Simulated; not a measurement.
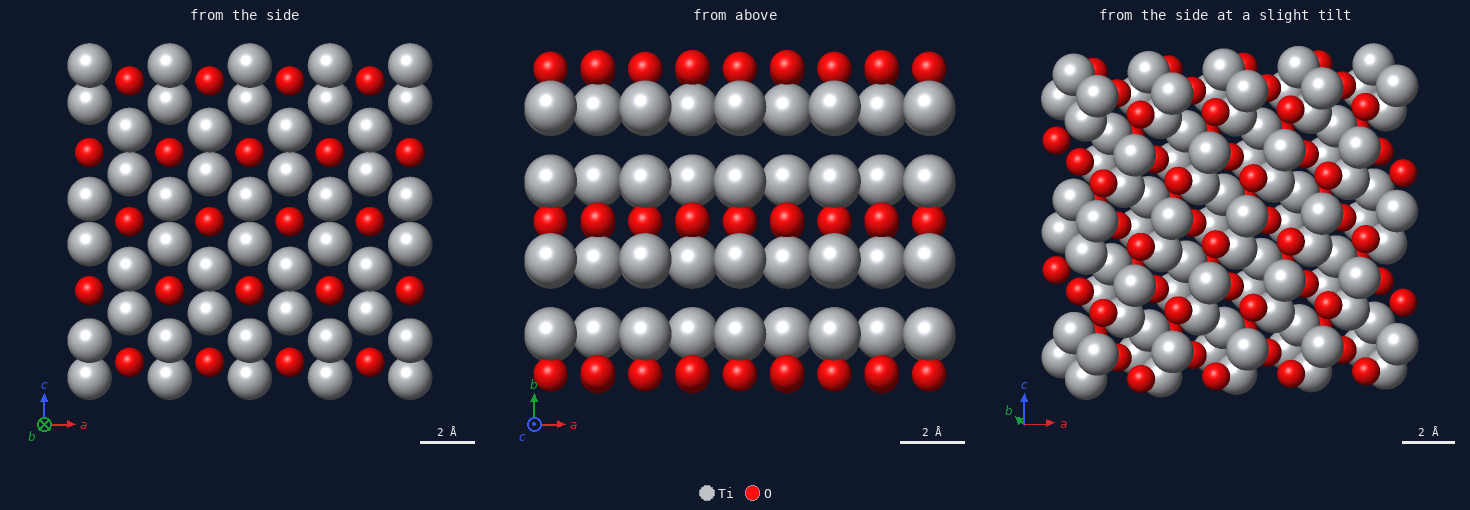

A spheres-only picture of a periodic slab, seen from the side, from above and from the side at a slight tilt. The surface normal points up in side views; the vacuum is left out. 4×2 cells are drawn in the plane, with atoms at the edges repeated.

The cell holds 10 Ti, 5 O. The slab was cut from bulk Ti2O (P-3m1).

Q: Which atoms form the outer planes?

A: The top face ends in Ti, the bottom face in Ti. The two faces are alike.

Q: How far does the slab extend along the normal?

A: About 12 Å from the lowest to the highest atom.

Q: Index the surface.

A: (1 0 0).

All computed values are from DFT PBE, scalar-relativistic, plane waves, PAW. Settings: a 420 eV plane-wave basis, k-points on a 12×7×1 grid, Gaussian smearing of 0.1 eV, no spin polarisation.

Q: Give the work function of each face.

A: 3.63 eV on both faces.

The initial geometry was a structure based on an entry of the Crystallography Open Database, from which, or from its relaxed cell, a slab was cut. The atoms were relaxed in a fixed cell with DFT PBE, scalar-relativistic, plane waves, PAW.

The PBE relaxation behind this (15 atoms in its input) took 13 min of wall time on 2 threads of AMD EPYC 7R43 (Zen 3), with a peak memory of 1.2 GiB. The command was `dft run input.yaml --threads 2 --pin off --max-ram 5120MiB --backend cpu --events-out ev --progress --plain --runs-dir out`. The host was shared, and the program was a development build.
